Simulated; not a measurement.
# WS₂: single-point calculation (part 3 of 3)

WS₂ (6 atoms in the cell); DFT LDA, scalar-relativistic, plane waves, PAW, spin-polarised; cutoff 420 eV, 7×7×2 k-mesh, Gaussian smearing of 0.05 eV, collinear spins. The structure derives from an entry of the Crystallography Open Database. It belongs to a series of runs on one base structure; here: random orbitals: harmonics, high filling.

Geometry of the input (Å; fractional positions):
```
3.1800  0.0000  0.0000
-1.5900  2.7540  0.0000
0.0000  0.0000  12.5000
W  0.3333  0.6667  0.2500
W  0.6667  0.3333  0.7500
S  0.3333  0.6667  0.6200
S  0.6667  0.3333  0.1200
S  0.3333  0.6667  0.8800
S  0.6667  0.3333  0.3800
```

The program's output, continued:
```
--- Forces (eV/Å), atoms counted from 1 ---
  atom   1  W     -0.00000000    -0.00000010     0.00000000
  atom   2  W      0.00000000     0.00000010     0.00000000
  atom   3  S     -0.00000000    -0.00000003     1.48143885
  atom   4  S      0.00000000     0.00000003     1.48143852
  atom   5  S     -0.00000000    -0.00000003    -1.48143885
  atom   6  S      0.00000000     0.00000003    -1.48143852
  max |Σ_I F_I| component: 7.94e-11 eV/Å
--- Stress (GPa, compression-positive) ---
       -9.774065       0.000000       0.000000
        0.000000      -9.774058       0.000000
        0.000000       0.000000     -14.853189
  P = ⅓ Tr σ = -11.4671 GPa (-114.671 kbar)
--- Band table (eV; the first three rows and the last of 64) ---
  k-point 0 ↑: bands = ["-63.5997", "-63.5996", "-27.8487", "-27.8486", "-27.6725", "-27.6725", "-27.6725", "-27.6725", "-4.2601", "-3.9990", "-2.9291", "-2.4668", "3.5591", "4.6587", "7.0803", "7.8401", "7.8401", "7.8561", "7.8561", "8.9790", "8.9790", "9.0372", "9.0372", "9.4867", "9.6398", "10.8362", "13.1429", "13.1429", "13.2045", "13.2045", "13.2246", "13.2246", "13.3309", "13.3309"]
  k-point 1 ↑: bands = ["-63.5997", "-63.5996", "-27.8486", "-27.8486", "-27.6725", "-27.6725", "-27.6725", "-27.6725", "-4.1476", "-4.1476", "-2.6836", "-2.6836", "4.0240", "4.0240", "7.8479", "7.8479", "7.8479", "7.8479", "8.0612", "8.0612", "9.0080", "9.0080", "9.0080", "9.0080", "10.5486", "10.5486", "13.1768", "13.1768", "13.1768", "13.1768", "13.2741", "13.2741", "13.2741", "13.2741"]
  k-point 2 ↑: bands = ["-63.5965", "-63.5965", "-27.8376", "-27.8376", "-27.7352", "-27.7352", "-27.6872", "-27.6872", "-3.9355", "-3.6763", "-2.7723", "-2.3478", "3.9605", "5.0549", "6.7306", "7.0229", "7.0727", "7.9502", "8.1400", "8.1763", "8.5047", "8.5763", "8.8548", "9.6109", "9.6802", "10.2706", "12.4977", "12.8815", "13.0008", "13.0064", "13.1161", "13.2360", "13.6559", "13.7738"]
  k-point 31 ↓: bands = ["-63.5850", "-63.5850", "-27.9325", "-27.9325", "-27.7971", "-27.7971", "-27.7673", "-27.7673", "-2.3872", "-2.3872", "-1.9311", "-1.9311", "4.7889", "4.7889", "5.5916", "5.5916", "6.1469", "6.1469", "7.0706", "7.0706", "7.9977", "7.9977", "8.5539", "8.5539", "9.6301", "9.6301", "12.4662", "12.4662", "13.4084", "13.4084", "13.7995", "13.7995", "14.8912", "14.8912"]
Occupation matrices written to [file]
--- Löwdin populations: 6 sites ---
  site symbol       q [e]    m [muB]
     0      W     13.5447    -0.0000
     1      W     13.5447     0.0000
     2      S      6.1142    -0.0000
     3      S      6.1142     0.0000
     4      S      6.1142    -0.0000
     5      S      6.1142     0.0000
  spilling = 0.008726 (of n_electrons = 52.000000)
--- Occupation matrices: 2 shells (run DFT+U table (all-electron-ortho-atomic); ε = 2.00e-2, provisional) ---
  W0 d_5D: site group D3h (-6m2)
  W0 d_5D up     Tr n = 2.4656  λ = 0.448 0.448 0.510 0.510 0.550  [2× xz 0.50 E''(1.00) | 2× x2-y2 0.50 E'(1.00) | z2 1.00 A1'(1.00)]
  W0 d_5D dn     Tr n = 2.4656  λ = 0.448 0.448 0.510 0.510 0.550  [2× xz 0.50 E''(1.00) | 2× x2-y2 0.50 E'(1.00) | z2 1.00 A1'(1.00)]
  specified occupation → W0 d_5D up: matrix, ‖Δ‖_F = 1.0901, Tr Δ = -0.4656, displaced = 1.2150, d_λ = 0.9971; orbital distance = 1.5811
  specified occupation → W0 d_5D dn: matrix, ‖Δ‖_F = 1.0617, Tr Δ = -2.3656, displaced = 1.1828, d_λ = 1.0617; orbital distance = 0.0000
  W1 d_5D: site group D3h (-6m2)
  W1 d_5D up     Tr n = 2.4656  λ = 0.448 0.448 0.510 0.510 0.550  [2× xz 0.50 E''(1.00) | 2× x2-y2 0.50 E'(1.00) | z2 1.00 A1'(1.00)]
  W1 d_5D dn     Tr n = 2.4656  λ = 0.448 0.448 0.510 0.510 0.550  [2× xz 0.50 E''(1.00) | 2× x2-y2 0.50 E'(1.00) | z2 1.00 A1'(1.00)]
  specified occupation → W1 d_5D up: matrix, ‖Δ‖_F = 1.0617, Tr Δ = -2.3656, displaced = 1.1828, d_λ = 1.0617; orbital distance = 0.0000
  specified occupation → W1 d_5D dn: matrix, ‖Δ‖_F = 1.0901, Tr Δ = -0.4656, displaced = 1.2150, d_λ = 0.9971; orbital distance = 1.5811
  Tr n, λ and their labels are of the run-group-symmetrised matrices; stabiliser: 48 of 48 elements of G0×{1,Θ} (closed), max defect 4.3e-7 at τ = 4.2e-3
```

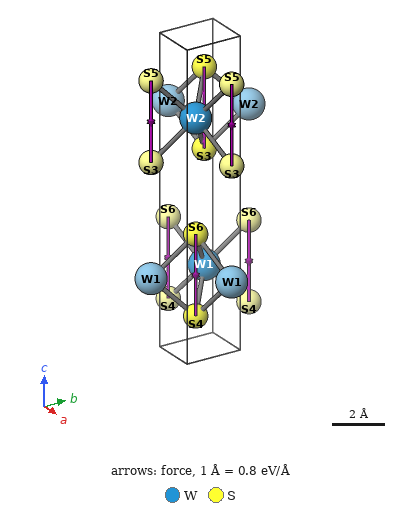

Fig. 1: Forces on the atoms as pink arrows (ball-and-stick view of the cell of the calculation, seen slightly off an axis; neighbours outside the cell are drawn fainter; atoms are numbered from 1 in the order of the input). The largest act on all 4 S atoms (1.48 eV/Å). The geometry is not a stationary point of this energy.

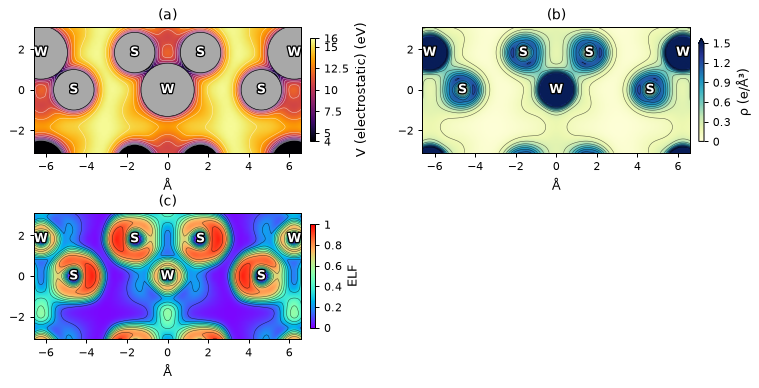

Fig. 2: (a) electrostatic potential energy of an electron; (b) valence electron density; (c) electron localisation function on the (110) plane of the conventional cell. Grey discs, where drawn, cover atomic cores. The plane passes through W and S nuclei. W–S (2.45 Å): ρ at the midpoint is about 0.58 e/Å³; the ELF is about 0.50 at the midpoint. Away from the nuclei the density in this plane falls to 0.02 e/Å³ at its lowest. The ELF has a maximum of about 0.55 in the space between the atoms. The strong features right at W lie inside the PAW spheres (semicore, d or f shells) and say nothing about bonding. Outside the cores the potential energy rises away from the atoms and is highest about 2.3 Å from the nearest atoms; outside the discs it spans about 11 eV, and its zero is arbitrary. In a PAW calculation such maps are meaningful between the atoms, not at the nuclei.

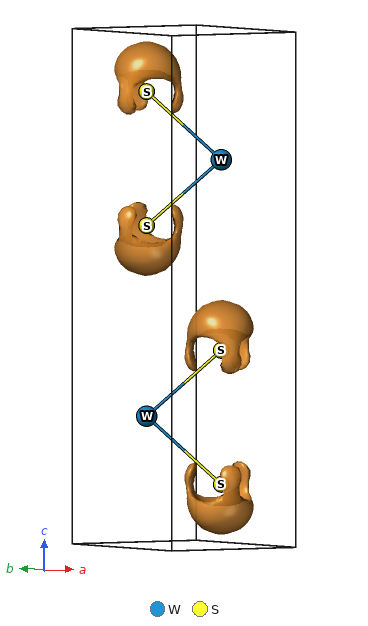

Fig. 3: Isosurface of the ELF at 0.85 (orange), seen at an oblique angle. Core shells and regions of very low density are left out. Sticks mark near contacts. The outline is the cell set on symmetry axes. Profiles from the grid: W–S (2.45 Å): the ELF is about 0.50 at the midpoint.

Key numbers:

- outcome: converged
- space group (tolerance 0.01 Å): P6₃/mmc (194)
- electrons treated: 52
- free energy: −23743.0642 eV
- Fermi energy: 11.341 eV
- gap on the k-point mesh: 1.01 eV
- net moment of the cell: 0.00 μB
- integrated absolute moment: 0.00 μB
- pressure: −11.47 GPa
- largest force (length of the vector): 1.481 eV/Å
- hardware: 4 threads of Arm Neoverse V2, 24 GiB of memory available, shared host
- wall time: 32 s (CPU time 2.1 min)
- peak memory: 0.54 GiB

Remarks:

Warnings of the run: starting moments were lost or changed; the typed occupations were not kept; the occupation matrices lower the symmetry. Spin–orbit coupling is left out, which matters for W. The cell is under a tension of 11.5 GPa at this level, so it is not at its volume of zero pressure.
